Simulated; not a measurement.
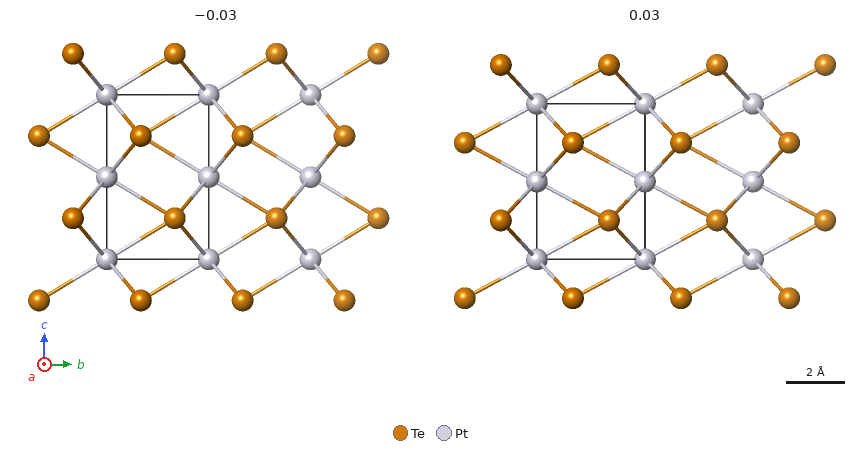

Solid TePt (set up in P6_3/mmc), under biaxial strain in the a–b plane (c relaxed, atoms fixed by symmetry), with energies (extrapolated to zero smearing) counted from the relaxed crystal, which is the row at zero. The picture shows the first and the last member. A ball-and-stick model of the cell of the calculation, repeated 1 × 2 × 1 with one cell outlined, seen along the a axis.

Computed with an electronic-structure code: DFT PBEsol, scalar-relativistic, plane waves, PAW. Set-up: plane-wave cutoff 420 eV; k-point mesh 12 × 12 × 10; occupations gaussian; smearing width 0.1 eV; no spin polarisation; force threshold 0.008 eV/Å.

```
strain  energy (meV/atom)  a (Å)  c (Å)
 −0.03              24.42  4.096  5.732
 −0.02                  ?      ?      ?
 −0.01               3.09  4.181  5.594
   0.0               0.00  4.223  5.542
  0.01               2.51  4.265  5.494
  0.02              10.69  4.308  5.454
  0.03              24.42  4.350  5.420
```

### Estimate the missing row from the others, and compare with the calculation.

A parabola through three neighbouring rows (−0.03, −0.01, 0.0) gives, with Lagrange weights, (0.3333)(24.42) + (1.0000)(3.09) + (−0.3333)(0.00) = 11.23 meV/atom. The calculation gives 11.29 meV/atom (a = 4.139 Å, c = 5.659 Å). The estimate is 0.06 meV/atom too low. From the first member to the last: Pt–Pt 2.866 → 2.710 Å, Pt–Te 2.765 → 2.854 Å.

The whole series:

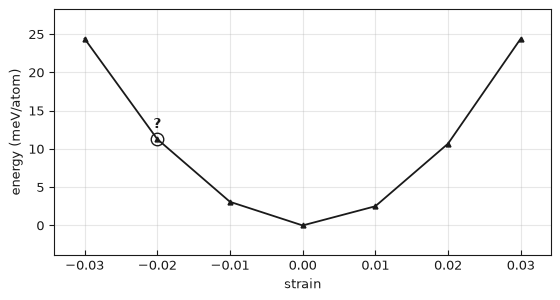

Whether another phase lies lower wasn't checked.

Wall-clock times with 4 atoms in the input, where recorded: PBEsol single point, 18 s; PBEsol cell relaxation (6 runs), 75 s to 1.7 min each. They ran on one thread of Intel Xeon Platinum 8259CL (Skylake/Cascade Lake). Launch command: `dft run input.yaml --threads 1 --pin off --max-ram 2560MiB --backend cpu --events-out ev --progress --plain --runs-dir out`. The times give a sense of scale, and aren't a controlled comparison. The hosts were shared, and the program was a development build.
